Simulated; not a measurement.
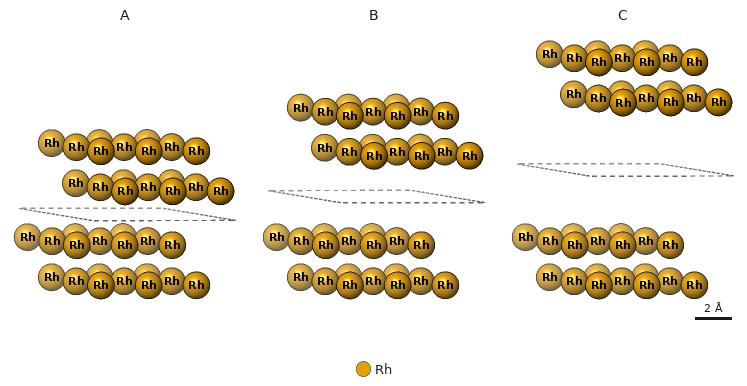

A scan of a crystal of Rh (Fm-3m) along one coordinate. A spheres-only model of the layers on both sides of the dashed plane, seen from the side, nearly along that plane.

Theory: DFT PBEsol, scalar-relativistic, plane waves, PAW. Settings: plane-wave cutoff 420 eV; k-point mesh 25 × 25 × 5; occupations gaussian; smearing width 0.15 eV; no spin polarisation. Energies (free energies at the smearing named) are counted from the relaxed crystal.

Q: Which coordinate changes from frame to frame?

A: The crystal is pulled apart rigidly along the normal of the (1 1 1) plane of the conventional cell, at a cut between a plane of Rh below and one of Rh above, 2.18 Å apart. In the frames the opening is 1.00 Å (A), 3.00 Å (B), 6.00 Å (C). One cut stands in each cell, which starts 13.1 Å high; nothing is relaxed, and the dashed outline marks the cut. Their energies are 3.014 J/m², 4.856 J/m², 4.911 J/m².

Timing: 12 of the runs behind this (PBEsol single point; inputs of 6 atoms) needed 14 to 26 s of wall time each (median 19 s), on 2 threads of Intel Xeon 6975P-C (Granite Rapids). The hosts were shared with other jobs. The program was a development build.
